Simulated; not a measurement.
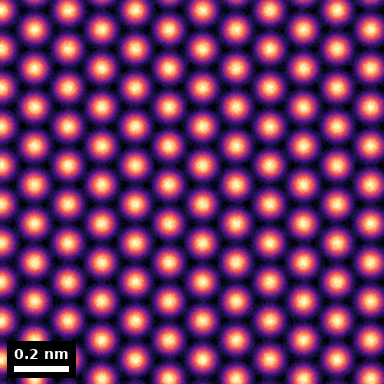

Z-contrast image of Co. The image is simulated as a sum over atoms of Z^1.7, blurred by a 0.74 Å probe (no channelling). The probe carries 25 % of its weight in a tail 2.5 times as wide. The display is stretched by a gamma of 0.8; percentages refer to the linear signal. Shot noise was added.

Give the net of the columns and its spacings.

Answer. The pattern repeats on a hexagonal net with a repeat of 1.4 Å.

What is the plane group of the image?

Answer. p6mm: sixfold points with mirror lines through them.

How many columns does the smallest repeating cell hold, and how many levels of brightness?

Answer. 1 column in the primitive cell of 1.7 Å², all of one brightness.

The crystal is Co (Fm-3m, No. 225) seen along [111]. Structure: coordinates from a relaxation with the program, DFT PBEsol, scalar-relativistic, plane waves, PAW.

Time and hardware: the PBEsol cell relaxation behind this took 42 s of wall time on one thread (processor not recorded). The program was a development build.
